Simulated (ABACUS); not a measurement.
Single-point calculation at one volume of an equation of state of MgB₂ (part 1 of 2)

- system: MgB₂ (P6/mmm, 3 atoms in the cell)
- method: Kohn-Sham DFT of a periodic cell, PBE, PseudoDojo NC SR 0.4.1 PBE standard, no spin polarisation (ABACUS 3.10.1)

The structure derives from an entry of the Crystallography Open Database. It belongs to a series of runs on one base structure; here: volume scaled by 1.06.

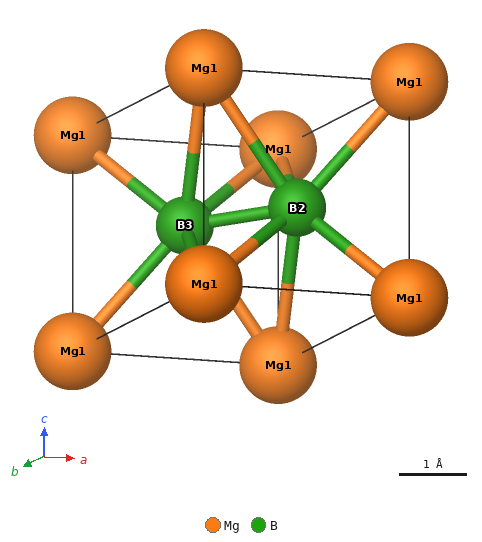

**Figure 1.** The structure (ball-and-stick view of the cell of the calculation, seen at an oblique angle; atoms are numbered from 1 in the order of the input). Near neighbours in the crystal (not all of them lie inside the picture): Mg has 12 B at 2.55 Å; B has 3 B at 1.82 Å and 6 Mg at 2.55 Å.

Summary:

```tsv
quantity	value
outcome	converged
space group (tolerance 0.01 Å)	P6/mmm (191)
electrons treated	16
free energy	−1774.8012 eV
Fermi energy	9.688 eV
gap on the k-point mesh	none (metallic)
pressure	−3.31 GPa
largest force (length of the vector)	under 0.001 eV/Å
hardware	4 threads of AMD EPYC (Zen 3), 24 GiB of memory available, shared host
```

Notes:

Settings noted for this run: volume scaled by 1.06. The settings depart from the standard set-up of this series, which can bear on the numbers. Points of doubt noted for this run: home made orbitals.

Input:
```
INPUT_PARAMETERS
suffix              MgB2
calculation         scf
basis_type          lcao
pseudo_dir          ./
orbital_dir         ./
symmetry            1
dft_functional      pbe
ecutwfc             100
pseudo_rcut         10
nspin               1
nbands              12
ks_solver           genelpa
smearing_method     fd
smearing_sigma      0.00367493
scf_thr             1e-07
scf_nmax            100
mixing_type         broyden
mixing_beta         0.7
cal_force           1
cal_stress          1
out_mul             1
```

File STRU:
```
ATOMIC_SPECIES
Mg 24.3050 Mg.upf
B 10.8100 B.upf

NUMERICAL_ORBITAL
Mg_confined-atom_8au_2s1p.orb
B_confined-atom_7au_1s1p.orb

LATTICE_CONSTANT
1.8897261246

LATTICE_VECTORS
3.1455055572 0.0000000000 0.0000000000
-1.5727527786 2.7240877203 0.0000000000
0.0000000000 0.0000000000 3.5920959734

ATOMIC_POSITIONS
Direct

Mg
0.0
1
0.0000000000 0.0000000000 0.0000000000 1 1 1

B
0.0
2
0.6666666667 0.3333333333 0.5000000000 1 1 1
0.3333333333 0.6666666667 0.5000000000 1 1 1
```

File KPT:
```
K_POINTS
0
Gamma
10 10 8 0 0 0
```

Launched with:
```bash
OMP_NUM_THREADS=1 mpirun -np 4 abacus > log
```

What the program printed:
```
ABACUS v3.10.1

               Atomic-orbital Based Ab-initio Computation at UStc

 ------------------------------------------------------------------------------------

 READING GENERAL INFORMATION
                           global_out_dir = OUT.MgB2/
                           global_in_card = INPUT
                               pseudo_dir = ./
                              orbital_dir = ./
                                    DSIZE = 4
                                    GSIZE = 1

 READING UNITCELL INFORMATION
                                    ntype = 2
                  lattice constant (Bohr) = 1.88973
              lattice constant (Angstrom) = 1

 READING ATOM TYPE 1
                               atom label = Mg
                      L=0, number of zeta = 2
                      L=1, number of zeta = 1
             number of atom for this type = 1

 READING ATOM TYPE 2
                               atom label = B
                      L=0, number of zeta = 1
                      L=1, number of zeta = 1
             number of atom for this type = 2

                        TOTAL ATOM NUMBER = 3
DIRECT COORDINATES
    atom                   x                   y                   z     mag                  vx                  vy                  vz
taud_Mg1            0.0000000000        0.0000000000        0.0000000000  0.0000        0.0000000000        0.0000000000        0.0000000000
taud_B1            0.6666666667        0.3333333333        0.5000000000  0.0000        0.0000000000        0.0000000000        0.0000000000
taud_B2            0.3333333333        0.6666666667        0.5000000000  0.0000        0.0000000000        0.0000000000        0.0000000000

                          Volume (Bohr^3) = 207.709
                             Volume (A^3) = 30.7793

 Lattice vectors: (Cartesian coordinate: in unit of a_0)
             +3.14551                  +0                  +0
             -1.57275            +2.72409                  +0
                   +0                  +0             +3.5921
 Reciprocal vectors: (Cartesian coordinate: in unit of 2 pi/a_0)
            +0.317914           +0.183548                  -0
                   -0           +0.367095                  -0
                   +0                  -0           +0.278389
 The esolver type has been set to : ksdft_lcao

                PAO radial cut off (Bohr) = 10

 Read in pseudopotential file is Mg.upf
                     pseudopotential type = NC
          exchange-correlation functional = PBE
                 nonlocal core correction = 0
                        valence electrons = 10
                                     lmax = 1
                           number of zeta = 3
                     number of projectors = 4
                           L of projector = 0
                           L of projector = 0
                           L of projector = 1
                           L of projector = 1
                PAO radial cut off (Bohr) = 10

 Read in pseudopotential file is B.upf
                     pseudopotential type = NC
          exchange-correlation functional = PBE
                 nonlocal core correction = 1
                        valence electrons = 3
                                     lmax = 1
                           number of zeta = 2
                     number of projectors = 4
                           L of projector = 0
                           L of projector = 0
                           L of projector = 1
                           L of projector = 1
     initial pseudo atomic orbital number = 13

 SETUP THE ELECTRONS NUMBER
            electron number of element Mg = 10
      total electron number of element Mg = 10
             electron number of element B = 3
       total electron number of element B = 6
            AUTOSET number of electrons:  = 16
                           occupied bands = 8
                                   NLOCAL = 13
                                   NBANDS = 12
                                   NBANDS = 12
                                   NLOCAL = 13

%%%%%%%%%%%%%%%%%%%%%%%%%%%%%%%%%%%%%%%%%%%%%%%%%%%%%%%%%%%%%%%%%%%%%%%%%%%%%%%%%%%%%%%%%%%%%%%%%%%%%%%%%%
 Warning: the number of valence electrons in pseudopotential > 2 for Mg: [Ne] 3s2
 Pseudopotentials with additional electrons can yield (more) accurate outcomes, but may be less efficient.
 If you're confident that your chosen pseudopotential is appropriate, you can safely ignore this warning.
%%%%%%%%%%%%%%%%%%%%%%%%%%%%%%%%%%%%%%%%%%%%%%%%%%%%%%%%%%%%%%%%%%%%%%%%%%%%%%%%%%%%%%%%%%%%%%%%%%%%%%%%%%

 SETUP THE PLANE WAVE BASIS
 energy cutoff for charge/potential (unit:Ry) = 400
            fft grid for charge/potential = [ 40, 40, 45 ]
                        fft grid division = [ 5, 5, 3 ]
        big fft grid for charge/potential = [ 8, 8, 15 ]
                                     nbxx = 256
                                     nrxx = 19200

 SETUP PLANE WAVES FOR CHARGE/POTENTIAL
                    number of plane waves = 28021
                         number of sticks = 967

 PARALLEL PW FOR CHARGE/POTENTIAL
     PROC   COLUMNS(POT)             PW
        1            240           7006
        2            239           7005
        3            247           7005
        4            241           7005
 --------------- sum -------------------
        4            967          28021
                            number of |g| = 1183
                                  max |g| = 36.1691
                                  min |g| = 0.404277

----------- Double Check Mixing Parameters Begin ------------
mixing_type: broyden
mixing_beta: 0.7
mixing_gg0: 1
mixing_gg0_min: 0.1
mixing_ndim: 8
----------- Double Check Mixing Parameters End ------------

 LATTICE VECTORS: (CARTESIAN COORDINATE: IN UNIT OF A0)
             +3.14551                  +0                  +0
             -1.57275            +2.72409                  +0
                   +0                  +0             +3.5921
                       right hand lattice = 1
                                   NORM_A = 3.14551
                                   NORM_B = 3.14551
                                   NORM_C = 3.5921
                           ALPHA (DEGREE) = 90
                           BETA  (DEGREE) = 90
                           GAMMA (DEGREE) = 120

 The lattice vectors have been changed (STRU_SIMPLE.cif)

(for optimal symmetric configuration:)
                             BRAVAIS TYPE = 4
                     BRAVAIS LATTICE NAME = 04. Hexagonal cell
                                    ibrav = 4
                                    IBRAV = 4
                                  BRAVAIS = HEXAGONAL CELL
                       LATTICE CONSTANT A = 3.14551
                                C/A RATIO = 1.14198
Original cell was already a primitive cell.
                        ROTATION MATRICES = 24
              PURE POINT GROUP OPERATIONS = 24
                   SPACE GROUP OPERATIONS = 24
                                       C2 = 7
                                       C3 = 2
                                       C4 = 0
                                       C6 = 2
                                       S1 = 7
                                       S3 = 2
                                       S4 = 0
                                       S6 = 2
                              POINT GROUP = D_6h
                                       C2 = 7
                                       C3 = 2
                                       C4 = 0
                                       C6 = 2
                                       S1 = 7
                                       S3 = 2
                                       S4 = 0
                                       S6 = 2
               POINT GROUP IN SPACE GROUP = D_6h

 SETUP K-POINTS
                                    nspin = 1
                   Input type of k points = Monkhorst-Pack(Gamma)
                                   nkstot = 800
                       right hand lattice = 1
(for reciprocal lattice: )
                             BRAVAIS TYPE = 4
                     BRAVAIS LATTICE NAME = 04. Hexagonal cell
                                    ibrav = 4
                       right hand lattice = 1
(for k-lattice: )
                             BRAVAIS TYPE = 4
                     BRAVAIS LATTICE NAME = 04. Hexagonal cell
                                    ibrav = 4
                       right hand lattice = 1
                        ROTATION MATRICES = 24
                               nkstot_ibz = 70
K-POINTS REDUCTION ACCORDING TO SYMMETRY
     IBZ    DIRECT_X    DIRECT_Y    DIRECT_Z  WEIGHT  ibz2bz
       1  0.00000000  0.00000000  0.00000000  0.0013       0
       2 -0.10000000  0.10000000  0.00000000  0.0075       1
       3 -0.20000000  0.20000000  0.00000000  0.0075       2
       4 -0.30000000  0.30000000  0.00000000  0.0075       3
       5 -0.40000000  0.40000000  0.00000000  0.0075       4
       6  0.50000000  0.50000000  0.00000000  0.0037       5
       7 -0.10000000  0.20000000  0.00000000  0.0075      11
       8 -0.20000000  0.30000000  0.00000000  0.0150      12
       9 -0.30000000  0.40000000  0.00000000  0.0150      13
      10  0.50000000  0.40000000  0.00000000  0.0150      14
      11 -0.20000000  0.40000000  0.00000000  0.0075      22
      12  0.50000000  0.30000000  0.00000000  0.0150      23
      13  0.40000000  0.40000000  0.00000000  0.0075      24
      14  0.40000000  0.30000000  0.00000000  0.0075      33
      15  0.00000000  0.00000000  0.12500000  0.0025     100
      16 -0.10000000  0.10000000  0.12500000  0.0150     101
      17 -0.20000000  0.20000000  0.12500000  0.0150     102
      18 -0.30000000  0.30000000  0.12500000  0.0150     103
      19 -0.40000000  0.40000000  0.12500000  0.0150     104
      20  0.50000000  0.50000000  0.12500000  0.0075     105
      21 -0.10000000  0.20000000  0.12500000  0.0150     111
      22 -0.20000000  0.30000000  0.12500000  0.0300     112
      23 -0.30000000  0.40000000  0.12500000  0.0300     113
      24  0.50000000  0.40000000  0.12500000  0.0300     114
      25 -0.20000000  0.40000000  0.12500000  0.0150     122
      26  0.50000000  0.30000000  0.12500000  0.0300     123
      27  0.40000000  0.40000000  0.12500000  0.0150     124
      28  0.40000000  0.30000000  0.12500000  0.0150     133
      29  0.00000000  0.00000000  0.25000000  0.0025     200
      30 -0.10000000  0.10000000  0.25000000  0.0150     201
[... 40 further k points ...]

                               nkstot now = 70
[... K-POINTS DIRECT COORDINATES: 70 rows ...]

           k-point number in this process = 70
       minimum distributed K point number = 70
[... stars of the k points ...]

[... K-POINTS CARTESIAN COORDINATES: 70 rows ...]

[... K-POINTS DIRECT COORDINATES: 70 rows ...]

 SETUP PLANE WAVES FOR WAVE FUNCTIONS
     energy cutoff for wavefunc (unit:Ry) = 100
              fft grid for wave functions = [ 40, 40, 45 ]
                    number of plane waves = 4825
                         number of sticks = 301

 PARALLEL PW FOR WAVE FUNCTIONS
     PROC   COLUMNS(POT)             PW
        1             75           1205
        2             75           1205
        3             75           1205
        4             76           1210
 --------------- sum -------------------
        4            301           4825

 SET NONLOCAL PSEUDOPOTENTIAL PROJECTORS
 SET NONLOCAL PSEUDOPOTENTIAL PROJECTORS
 max number of nonlocal projetors among all species is 4
```
